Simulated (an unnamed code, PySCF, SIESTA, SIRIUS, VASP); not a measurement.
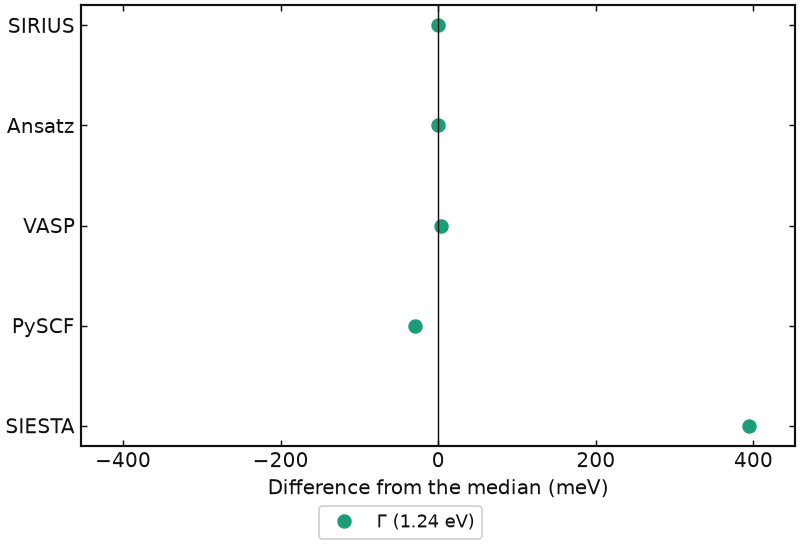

Lowest conduction level at Γ, counted from the valence-band top at Γ, for wurtzite AgI, space group P6_3mc, 4 atoms in the cell; a = 4.590 Å, c = 7.520 Å (hexagonal axes). Five programs ran PBEsol (no spin polarisation, no spin-orbit coupling) on the same cell and 7×7×4 k mesh. The plot shows each result less the median of the plane-wave runs, which the legend gives.

**What spread should one expect between these programs?**

The plane-wave programs (unnamed code, SIRIUS and VASP) agree within 4 meV at this point; their potentials differ as well, also in the shells treated as valence. SIESTA departs by +394 meV (at Γ) and PySCF departs by −30 meV (at Γ).

```csv
program,kind,valence electrons,Γ (eV)
SIESTA,local basis,52,1.631
PySCF,local basis,36,1.207
VASP,plane waves,36,1.241
unnamed code,plane waves,72,1.237
SIRIUS,plane waves,52,1.237
```

Settings. PseudoDojo 0.4 standard (PBEsol files), Fermi-Dirac smearing of 0.05 eV (SIESTA 5.4.2). DZVP-MOLOPT-SR/GTH-PBE (potentials made for PBE), 7×7×4 k mesh in the self-consistent step, Fermi-Dirac smearing of 0.05 eV (PySCF). VASP PAW PBE potentials, release 64 (I, Ag), 520 eV cutoff, Fermi-Dirac smearing of 0.05 eV (VASP 6.6.1). Unnamed-code PAW, 420 eV cutoff, Fermi-Dirac smearing of 0.05 eV (unnamed code). PseudoDojo 0.4.1 PBEsol standard (scalar relativistic), 1127 eV cutoff, Fermi-Dirac smearing of 0.05 eV (SIRIUS 7.10.0).

Spin-orbit coupling is left out, which matters for I. LDA, GGA and most meta-GGA functionals understate gaps. The unnamed code and VASP: the PAW data sets were made with another functional. SIESTA and PySCF: the basis of atomic orbitals isn't converged, which shifts gaps and empty levels. PySCF: the potentials were made for another functional.

Run times:

|  | unnamed code | SIRIUS | VASP | SIESTA | PySCF |
| --- | --- | --- | --- | --- | --- |
| wall time | 9 s | – | – | – | – |
| run on | 2 threads | 1 thread | 1 core | 1 thread | 4 threads |
| processor | Intel Xeon at 2.7 GHz | Arm Neoverse V2 | Intel Xeon Platinum 8259CL (Skylake/Cascade Lake) | AMD EPYC 7R43 (Zen 3) | Intel Xeon 6975P-C (Granite Rapids) |
| launch command | `dft run input.yaml --threads 2 --pin off --max-ram 5632MiB --backend cpu --events-out ev --progress --plain --runs-dir out` | several commands | `mpirun -np 1 vasp_std > vasp.out` | `siesta < AgI.fdf > AgI.out 2>&1` | `OMP_NUM_THREADS=4 python -u run.py > log` |

Each run was timed once on a host shared with other jobs, which can slow it. A run may also have computed things that aren't shown. The unnamed code was a development build.
